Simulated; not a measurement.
## Cr2O3: a changed input and its effect

System: Cr2O3 (10 atoms in the cell).
Method of the first run: DFT, PBE+U, PAW, plane waves, scalar-relativistic, Ueff = 3.7 eV on Cr d, no spin polarisation.

The structure derives from an entry of the Crystallography Open Database. Text and figures count atoms from 1; the logs count them from 0 in places.

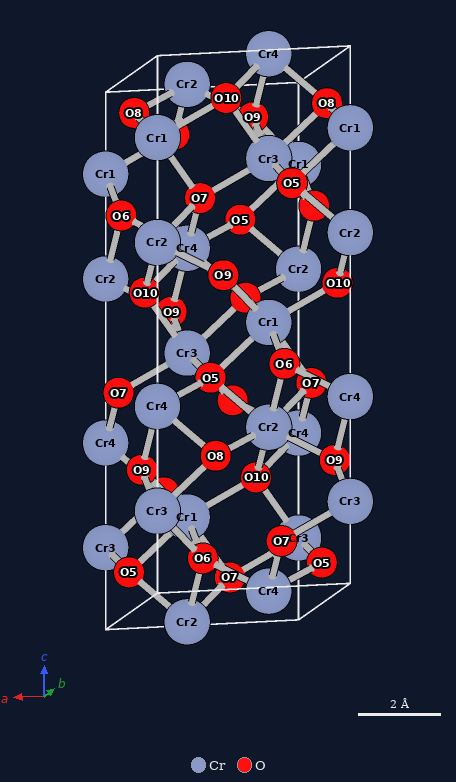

The structure as given in the input (ball-and-stick view of the cell 3 times as large as that of the calculation, set on its symmetry axes, seen at an oblique angle; atoms are numbered from 1 in the order of the input). An atom can appear more than once, as a periodic image. Near neighbours in the periodic cell (some may lie outside the picture): Cr has 6 O at 1.96 to 1.98 Å; O has 4 Cr at 1.96 to 1.98 Å.

Input file, the first run:
```yaml
crystal:
  lattice:
    - [2.45640009, 1.41820325, 4.48963]
    - [-2.45640009, 1.41820325, 4.48963]
    - [0.0, -2.8364065, 4.48963]
  atoms:
    - { symbol: Cr, position: [0.8475, 0.8475, 0.8475] }
    - { symbol: Cr, position: [0.6525, 0.6525, 0.6525] }
    - { symbol: Cr, position: [0.1525, 0.1525, 0.1525] }
    - { symbol: Cr, position: [0.3475, 0.3475, 0.3475] }
    - { symbol: O, position: [0.0519, 0.4481, 0.75] }
    - { symbol: O, position: [0.75, 0.0519, 0.4481] }
    - { symbol: O, position: [0.4481, 0.75, 0.0519] }
    - { symbol: O, position: [0.9481, 0.5519, 0.25] }
    - { symbol: O, position: [0.25, 0.9481, 0.5519] }
    - { symbol: O, position: [0.5519, 0.25, 0.9481] }
hamiltonian:
  xc: pbe
  pseudopotentials: { kind: paw }
  hubbard: { sites: [{ species: Cr, l: d, u_eff: 3.7 }] }
basis:
  ecutwfc: 420
kpoints:
  mp_grid: { grid: [4, 4, 4] }
scf:
  occupations: { method: gaussian, width: 0.02 }
  lower_state_search: "off"
output:
  forces: true
  stress: true
```

Launched with:
```bash
dft run input.yaml --threads 4 --pin off --max-ram 9216MiB --backend cpu --events-out ev --progress --plain --runs-dir out
```

Hardware: 4 threads of Intel Xeon @ 2.90GHz (Ice Lake), 32 GiB of memory available, shared host.

Output, shortened to warnings, some set-up lines, iterations and results (the first run):
```
Basis set: ecut = 420 eV, 1827 PW (Γ), exchange–correlation on 72×72×72 points (8 copies of the dense FFT grid, shifted against one another)
Symmetry: 12 space group operations
k-points: 13 of 64
Initial density: superposition of atomic densities (chi_scale 0.1, normalization cell, long waves of neutral atoms under a Hubbard term (reshape's long-wave potential 0.00 eV rms, cloud 2.05 Å wide))
[...]
SCF iter   1: F=—  HF=-16897.407996 eV  |F-HF|=—  |Δ(HF+E_count)|=         —  Δρ=6.61e-2  dr2=2.72e0  ethr=2.95e-3  ⟨swp⟩=1.0  Hψ=3206  notcnv=0
SCF iter   2: F=—  HF=-16898.692220 eV  |F-HF|=—  |Δ(HF+E_count)|=    1.28e0  Δρ=4.35e-2  dr2=5.66e-1  ethr=2.95e-3  ⟨swp⟩=2.1  Hψ=1115  notcnv=0
SCF iter   3: F=—  HF=-16899.781705 eV  |F-HF|=—  |Δ(HF+E_count)|=    1.09e0  Δρ=3.55e-2  dr2=7.99e-1  ethr=6.15e-4  ⟨swp⟩=3.2  Hψ=1525  notcnv=0  defer=52
SCF iter   4: F=—  HF=-16900.439439 eV  |F-HF|=—  |Δ(HF+E_count)|=   6.58e-1  Δρ=2.21e-2  dr2=3.59e-1  ethr=6.15e-4  ⟨swp⟩=3.0  Hψ=1370  notcnv=0  defer=52
SCF iter   5: F=—  HF=-16900.456969 eV  |F-HF|=—  |Δ(HF+E_count)|=   1.75e-2  Δρ=7.10e-3  dr2=2.79e-2  ethr=3.91e-4  ⟨swp⟩=2.0  Hψ=1001  notcnv=0  defer=52
SCF iter   6: F=—  HF=-16900.481963 eV  |F-HF|=—  |Δ(HF+E_count)|=   2.50e-2  Δρ=1.74e-3  dr2=2.13e-3  ethr=3.03e-5  ⟨swp⟩=2.3  Hψ=1072  notcnv=0  defer=52
SCF iter   7: F=—  HF=-16900.482365 eV  |F-HF|=—  |Δ(HF+E_count)|=   4.02e-4  Δρ=6.10e-4  dr2=2.52e-4  ethr=2.32e-6  ⟨swp⟩=2.0  Hψ=1090  notcnv=0  defer=52
SCF iter   8: F=—  HF=-16900.482673 eV  |F-HF|=—  |Δ(HF+E_count)|=   3.08e-4  Δρ=4.99e-4  dr2=2.36e-4  ethr=2.73e-7  ⟨swp⟩=2.0  Hψ=1301  notcnv=0  defer=52
SCF iter   9: F=—  HF=-16900.482682 eV  |F-HF|=—  |Δ(HF+E_count)|=   9.24e-6  Δρ=2.44e-4  dr2=5.97e-5  ethr=2.56e-7  ⟨swp⟩=2.0  Hψ=954  notcnv=0  defer=52
SCF iter  10: F=—  HF=-16900.482714 eV  |F-HF|=—  |Δ(HF+E_count)|=   3.22e-5  Δρ=3.38e-5  dr2=1.41e-6  ethr=6.49e-8  ⟨swp⟩=2.0  Hψ=1005  notcnv=0  defer=52
SCF iter  11: F=—  HF=-16900.482715 eV  |F-HF|=—  |Δ(HF+E_count)|=   4.03e-7  Δρ=1.18e-5  dr2=1.50e-7  ethr=1.54e-9  ⟨swp⟩=2.0  Hψ=1066  notcnv=0  defer=52
SCF iter  12: F=-16900.482715 eV  HF=-16900.482715 eV  |F-HF|=1.20e-8  |Δ(HF+E_count)|=   3.06e-9  Δρ=4.51e-6  dr2=1.78e-8  ethr=1.09e-10  ⟨swp⟩=4.0  Hψ=2224  notcnv=0
SCF 1 converged in 12 iterations: F = -16900.482715 eV  dr2 = 1.78e-8
SCF converged after 12 iterations
Free energy (F): -16900.482715 eV
Harris-Foulkes:  -16900.482715 eV  (|F-HF|=1.20e-8)
Internal energy: -16900.482051 eV  (E = F + TS)
E sigma→0 (E₀):  -16900.482383 eV
Entropy (-TS):   -0.000664 eV (-0.066 meV/atom)
Fermi energy:    13.156785 eV
--- Per-component energies (eV) ---
  E_band       = -833.148079
  E_kinetic    = 2419.316841
  E_local      = -7776.309283  (includes V_loc(G=0)·N_el)
  E_nonlocal   = 605.358947
  E_hartree    = 3179.689787
  E_xc         = -997.847118
  E_vxc        = -1273.102250  (∫ρ·V_xc dr)
  E_hubbard    = 13.118632  (on-site DFT+U / exact-exchange correction)
  E_vhub       = -7.370065  (the Hubbard potential's part of the band-sum identity)
  E_paw        = -5724.207551  (= ΣΔE_a)
  E_vpaw       = -1160.428930  (= ΣTr[D̂ρ^β])
  E_aug_tail   = 0.016538  (compensation charges beyond the density's cutoff)
  E_ewald      = -8619.618843
  E_smearing   = -0.000664  (= −TS)
  E_closure    = -0.000000  (closes the sum)
  Σ components = -16900.482715   (vs F -16900.482715, Δ=0.00e0)
--- Forces (eV/Å), atoms counted from 1 ---
  atom   1  Cr    -0.00000000     0.00000000     1.03578709
  atom   2  Cr    -0.00000000    -0.00000000    -1.03578709
  atom   3  Cr     0.00000000    -0.00000000    -1.03578709
  atom   4  Cr     0.00000000     0.00000000     1.03578709
  atom   5  O      1.12089966     0.00000000     0.00000000
  atom   6  O     -0.56044983     0.97072758     0.00000000
  atom   7  O     -0.56044983    -0.97072758    -0.00000000
  atom   8  O     -1.12089966     0.00000000     0.00000000
  atom   9  O      0.56044983    -0.97072758    -0.00000000
  atom  10  O      0.56044983     0.97072758     0.00000000
  max |Σ_I F_I| component: 5.55e-16 eV/Å
--- Stress (GPa, compression-positive) ---
        0.081437      -0.000000       0.000000
       -0.000000       0.081437       0.000000
       -0.000000       0.000000      16.423858
  P = ⅓ Tr σ = 5.5289 GPa (55.289 kbar)
Occupation matrices written to [file]
```

For the second run the input was changed thus:
```diff
+  write_density: true
+  write_potential: true
+  elf: true
+  volumetric_format: npy
+magnetization:
+  spin_polarized: true
```

How does the second run compare with the first run?

With the same functional and potentials, the second run lies 1093.8 meV per atom lower. The pressure goes from 5.53 to 20.42 GPa. The largest force goes from 1.121 to 0.847 eV/Å. With spin allowed, the absolute moment of the cell comes to 12.59 μB. No starting moments were typed, and not all magnetic orders were tried. Exchange favours parallel spins in the open shell, so the polarised state lies below the unpolarised one. The number of SCF iterations is the same.

Output, shortened to warnings, some set-up lines, iterations and results (the second run):
```
Basis set: ecut = 420 eV, 1827 PW (Γ), exchange–correlation on 72×72×72 points (8 copies of the dense FFT grid, shifted against one another)
Symmetry: 12 space group operations
k-points: 13 of 64
Initial density: superposition of atomic densities (chi_scale 0.1, normalization cell, long waves kept (reshape's long-wave potential 0.00 eV rms))
[...]
SCF iter   1: F=—  HF=-16897.409285 eV  |F-HF|=—  |Δ(HF+E_count)|=         —  Δρ=3.30e-2 (↑3.30e-2 ↓3.30e-2)  dr2=2.72e0  dr2_m=0.00e0  M=0.000 μB ∫|m|=0.000 μB  β_m=0.30  …
SCF iter   2: F=—  HF=-16892.163698 eV  |F-HF|=—  |Δ(HF+E_count)|=    5.25e0  Δρ=1.93e-1 (↑1.93e-1 ↓1.85e-1)  dr2=7.43e-1  dr2_m=3.02e1  M=12.000 μB ∫|m|=12.000 μB  …
SCF iter   3: F=—  HF=-16901.014910 eV  |F-HF|=—  |Δ(HF+E_count)|=         —  Δρ=3.15e-2 (↑3.15e-2 ↓2.91e-2)  dr2=9.89e-1  dr2_m=3.24e-1  M=12.000 μB ∫|m|=12.025 μB  β_m=0.30 …
SCF iter   4: F=—  HF=-16906.056269 eV  |F-HF|=—  |Δ(HF+E_count)|=    5.04e0  Δρ=2.64e-2 (↑2.23e-2 ↓2.64e-2)  dr2=7.41e-1  dr2_m=2.15e-1  M=12.000 μB ∫|m|=12.049 μB  β_m=0.65 …
SCF iter   5: F=—  HF=-16911.503840 eV  |F-HF|=—  |Δ(HF+E_count)|=    5.45e0  Δρ=2.04e-2 (↑2.04e-2 ↓8.33e-3)  dr2=4.89e-1  dr2_m=3.85e-2  M=12.000 μB ∫|m|=12.434 μB  β_m=0.54 …
SCF iter   6: F=—  HF=-16911.404776 eV  |F-HF|=—  |Δ(HF+E_count)|=   9.91e-2  Δρ=4.63e-3 (↑4.63e-3 ↓4.16e-3)  dr2=1.57e-2  dr2_m=1.06e-2  M=12.000 μB ∫|m|=12.421 μB  β_m=0.76 …
SCF iter   7: F=—  HF=-16911.418190 eV  |F-HF|=—  |Δ(HF+E_count)|=   1.34e-2  Δρ=2.14e-3 (↑2.14e-3 ↓1.05e-3)  dr2=2.44e-3  dr2_m=1.79e-3  M=12.000 μB ∫|m|=12.523 μB  β_m=0.88 …
SCF iter   8: F=—  HF=-16911.420484 eV  |F-HF|=—  |Δ(HF+E_count)|=   2.29e-3  Δρ=5.37e-4 (↑5.37e-4 ↓2.39e-4)  dr2=5.35e-4  dr2_m=5.73e-5  M=12.000 μB ∫|m|=12.578 μB  β_m=0.94 …
SCF iter   9: F=—  HF=-16911.420515 eV  |F-HF|=—  |Δ(HF+E_count)|=   3.16e-5  Δρ=1.65e-4 (↑1.65e-4 ↓7.81e-5)  dr2=3.16e-5  dr2_m=3.33e-6  M=12.000 μB ∫|m|=12.586 μB  β_m=0.97 …
SCF iter  10: F=—  HF=-16911.420533 eV  |F-HF|=—  |Δ(HF+E_count)|=   1.79e-5  Δρ=5.90e-5 (↑5.51e-5 ↓5.90e-5)  dr2=1.11e-5  dr2_m=2.35e-8  M=12.000 μB ∫|m|=12.587 μB  β_m=0.99 …
SCF iter  11: F=—  HF=-16911.420535 eV  |F-HF|=—  |Δ(HF+E_count)|=   2.28e-6  Δρ=1.59e-5 (↑9.44e-6 ↓1.59e-5)  dr2=5.77e-7  dr2_m=3.44e-8  M=12.000 μB ∫|m|=12.587 μB  β_m=0.99 …
SCF iter  12: F=-16911.420536 eV  HF=-16911.420536 eV  |F-HF|=1.38e-8  |Δ(HF+E_count)|=   3.55e-7  Δρ=2.66e-6 (↑2.66e-6 ↓2.24e-6)  dr2=1.66e-8  dr2_m=2.49e-9  M=12.000 μB …
SCF 1 converged in 12 iterations: F = -16911.420536 eV  dr2 = 1.66e-8
SCF converged after 12 iterations
Magnetization: 12.0000 μB (52.0000 up, 40.0000 down)
Absolute magnetization: 12.5873 μB (∫|ρ↑−ρ↓|, with the PAW one-centre terms)
Spin contamination: 0.1147 ħ² per cell (⟨S²⟩ above its minimum at these occupations)
Per-site moments (μB) at R_I (Å): [(2.4643645180407354, 0.8068930210795973), (2.464364518040737, 0.8068930210795975), (2.464364518040735, 0.8068930210795974), (2.464364518040737, 0.8068930210795973), (-0.03651238570154503, 0.8068930210795974), (-0.036512385701544914, 0.8068930210795973), …
Free energy (F): -16911.420536 eV
Harris-Foulkes:  -16911.420536 eV  (|F-HF|=1.38e-8)
Internal energy: -16911.420536 eV  (E = F + TS)
E sigma→0 (E₀):  -16911.420536 eV
Fermi energy:    13.527798 eV
--- Per-component energies (eV) ---
  E_band       = -839.358141
  E_kinetic    = 2424.757041
  E_local      = -7794.951456  (includes V_loc(G=0)·N_el)
  E_nonlocal   = 612.972312
  E_hartree    = 3191.061904
  E_xc         = -1000.243403
  E_vxc        = -1276.092712  (∫ρ·V_xc dr)
  E_hubbard    = 7.914850  (on-site DFT+U / exact-exchange correction)
  E_vhub       = -16.298877  (the Hubbard potential's part of the band-sum identity)
  E_paw        = -5733.329661  (= ΣΔE_a)
  E_vpaw       = -1171.882540  (= ΣTr[D̂ρ^β])
  E_aug_tail   = 0.016719  (compensation charges beyond the density's cutoff)
  E_ewald      = -8619.618843
  E_smearing   = -0.000000  (= −TS)
  E_closure    = -0.000000  (closes the sum)
  Σ components = -16911.420536   (vs F -16911.420536, Δ=0.00e0)
--- Forces (eV/Å), atoms counted from 1 ---
  atom   1  Cr    -0.00000000    -0.00000000     0.84703786
  atom   2  Cr    -0.00000000     0.00000000    -0.84703786
  atom   3  Cr     0.00000000     0.00000000    -0.84703786
  atom   4  Cr     0.00000000    -0.00000000     0.84703786
  atom   5  O      0.25056316    -0.00000000    -0.00000000
  atom   6  O     -0.12528158     0.21699407     0.00000000
  atom   7  O     -0.12528158    -0.21699407    -0.00000000
  atom   8  O     -0.25056316    -0.00000000     0.00000000
  atom   9  O      0.12528158    -0.21699407    -0.00000000
  atom  10  O      0.12528158     0.21699407     0.00000000
  max |Σ_I F_I| component: 2.23e-16 eV/Å
--- Stress (GPa, compression-positive) ---
       20.714213      -0.000000       0.000000
        0.000000      20.714213       0.000000
        0.000000       0.000000      19.830372
  P = ⅓ Tr σ = 20.4196 GPa (204.196 kbar)
Occupation matrices written to [file]
```

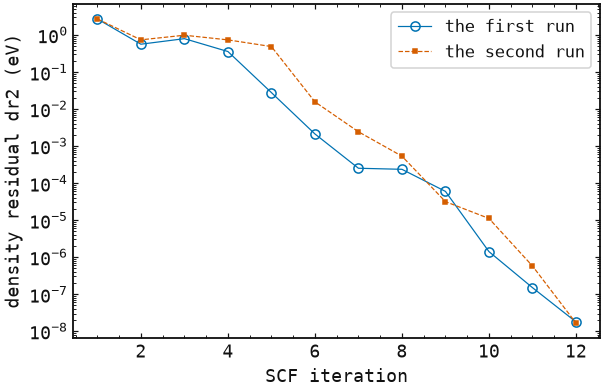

Convergence of the two runs: density residual dr2 against the SCF iteration. The first run takes 12 iterations in all, and the second run takes 12.

The two runs side by side:

| quantity | the first run | the second run |
| --- | --- | --- |
| outcome | converged | converged |
| free energy per atom (eV) | −1690.0483 | −1691.1421 |
| pressure (GPa) | 5.53 | 20.42 |
| largest force (eV/Å) | 1.121 | 0.847 |
| SCF iterations | 12 | 12 |
| irreducible k-points | 13 | 13 |
| plane waves at Γ | 1827 | 1827 |
| gap on the mesh (eV) | – | 2.63 |
| net moment of the cell (μB) | – | 12.00 |
| absolute moment of the cell (μB) | – | 12.59 |
| wall time (shared host) | 1.9 s | 3.6 s |

For the first run: The run has no spin polarisation, so a magnetic state may lie lower. For the second run: Warnings: spin is on but no starting moments are given. The cell is under a pressure of 20 GPa at this level, so it is not at its volume of zero pressure.
